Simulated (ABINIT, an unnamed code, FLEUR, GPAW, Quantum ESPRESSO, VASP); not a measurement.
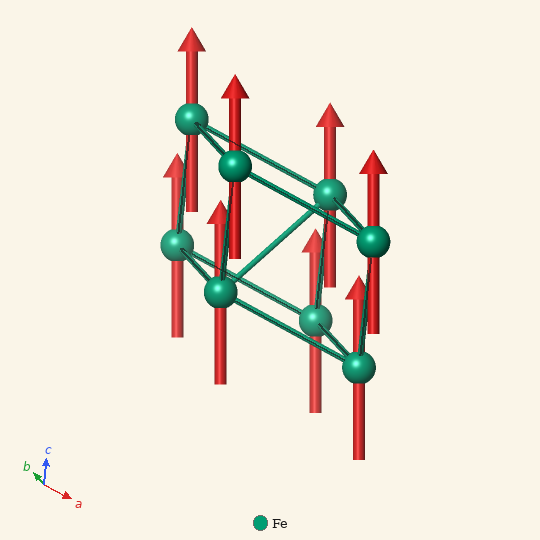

Fe, body-centred cubic (W type), space group Im-3m (No. 229), a = 2.886 Å, b = 2.886 Å, c = 2.886 Å, α = 90.00°, β = 90.00°, γ = 90.00°. The run's cell of 1 atom, with the site moments from unnamed-code LAPW (all-electron) as arrows (above 0.25 μB; red up, blue down). The cell is a structure as deposited in the Crystallography Open Database.

One fixed geometry in six programs or potential sets. Alike in all runs: functional PBE; k mesh 13 × 13 × 13 on the run's cell of 1 atom; occupations fermi-dirac, width 0.05 eV; collinear spin, ferromagnetic start; no spin-orbit coupling. All runs are metallic. A dash marks a pressure that wasn't computed or isn't reliable.

| program | pressure (GPa) | net moment (μB per cell of 1) |
| --- | --- | --- |
| unnamed-code LAPW (all-electron) | -9.8 | 2.24 |
| VASP (PBE potentials, release 64 Fe) | ? | ? |
| ABINIT (JTH PAW PBE v2.0) | - | 2.25 |
| FLEUR (all-electron) | - | 2.25 |
| GPAW (PAW data 1.2.1) | -8.0 | 2.25 |
| Quantum ESPRESSO (SSSP 1.3 efficiency) | -11.4 | 2.25 |

### Estimate the row of VASP (PBE potentials, release 64 Fe).

A pressure of -9.1 GPa and a moment of 2.28 μB. The other rows span -11.4 to -8.0 GPa and 2.24 to 2.25 μB.

### Is this cell larger or smaller than the equilibrium cell of this functional?

Larger: all pressures given are negative (-11.4 to -8.0 GPa), so its volume would shrink.

Plane-wave pressures hold the error of each finite cutoff. One further run, far from the rest for reasons not traced, is left out. Each run keeps the magnetic state that it reached from a ferromagnetic start.

Run times:

- unnamed code: 8.2 s of wall time on 2 threads of an Arm Neoverse V1, started by `dft run input.yaml --threads 2 --pin off --max-ram 5120MiB --backend cpu --events-out ev --progress --plain --runs-dir out`.
- VASP: started by `mpirun -np 1 vasp_std > vasp.out`.
- ABINIT: started by `abinit run.abi > log 2>&1`.
- FLEUR: started by `inpgen -f crystal.txt -profile fastHighL; fleur_MPI`.
- GPAW: started by `OMP_NUM_THREADS=1 python run.py`.
- Quantum ESPRESSO: started by `OMP_NUM_THREADS=1 pw.x -in pw.in > pw.out`.

Each run was timed once on a shared host, so it is rough. A run may also have computed things that aren't shown. The unnamed code was a development build. Quantum ESPRESSO was version 7.5.
